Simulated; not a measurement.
System: MgTe (space group P6_3mc).

Method: all-electron LAPW DFT, no spin polarisation; energies at scaled volumes of the given cell, shape and fractions fixed, counted from the fit's minimum, third-order Birch-Murnaghan fit. All runs: no spin polarisation.

k mesh 7×7×4; occupations Fermi–Dirac; smearing width 0.05 eV; potentials all electron LAPW, scalar relativistic.

Describe the result: the pressure against volume, with one curve for each functional. The cases: PBEsol; LDA; r2SCAN.

The fitted equilibrium volumes, smallest first, are LDA 32.346, PBEsol 33.401, r2SCAN 33.835 Å³/atom. The fitted bulk moduli, smallest first, are PBEsol 36.1, r2SCAN 37.4, LDA 38.6 GPa. For PBEsol, the pressure falls from 4.00 GPa at volume 30.48 Å³/atom to −0.96 GPa at 34.37 Å³/atom, and changes sign near 33.41 Å³/atom. For LDA, the pressure falls from 2.61 GPa at volume 30.48 Å³/atom to −2.06 GPa at 34.37 Å³/atom, and changes sign near 32.36 Å³/atom.

PBEsol:
```tsv
volume (Å³/atom)	pressure (GPa)
30.48	4.00
31.13	2.95
31.77	2.01
32.42	1.15
33.07	0.37
33.72	-0.33
34.37	-0.96
```

LDA:
```tsv
volume (Å³/atom)	pressure (GPa)
30.48	2.61
31.13	1.61
31.77	0.72
32.42	-0.08
33.07	-0.81
33.72	-1.46
34.37	-2.06
```

r2SCAN:
```tsv
volume (Å³/atom)	pressure (GPa)
30.48	4.84
31.13	3.71
31.77	2.68
32.42	1.75
33.07	0.90
33.72	0.14
34.37	-0.56
```

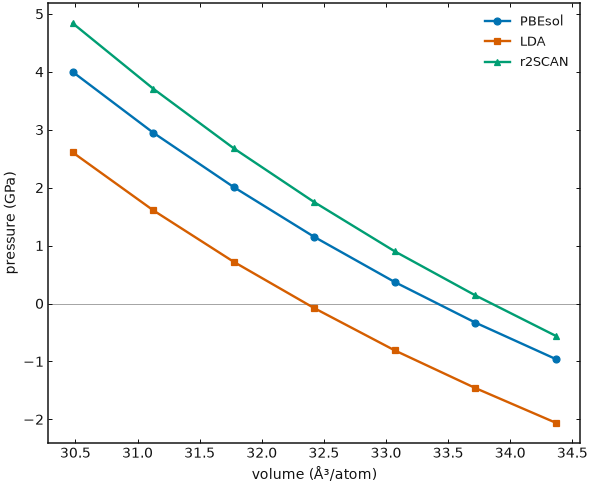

Keep in mind: the atomic fractions, and in a volume scan the shape, are frozen while scaling, which makes layered, chain and framework solids too stiff.

Wall time of the runs with 4 atoms in the input: LDA equation of state, 2.3 min; PBEsol equation of state, 2.3 min; r2SCAN equation of state, 2.7 min. They ran on 2 threads of Arm Neoverse V1. This isn't a like-for-like benchmark. The hosts were shared, and the program was a development build.
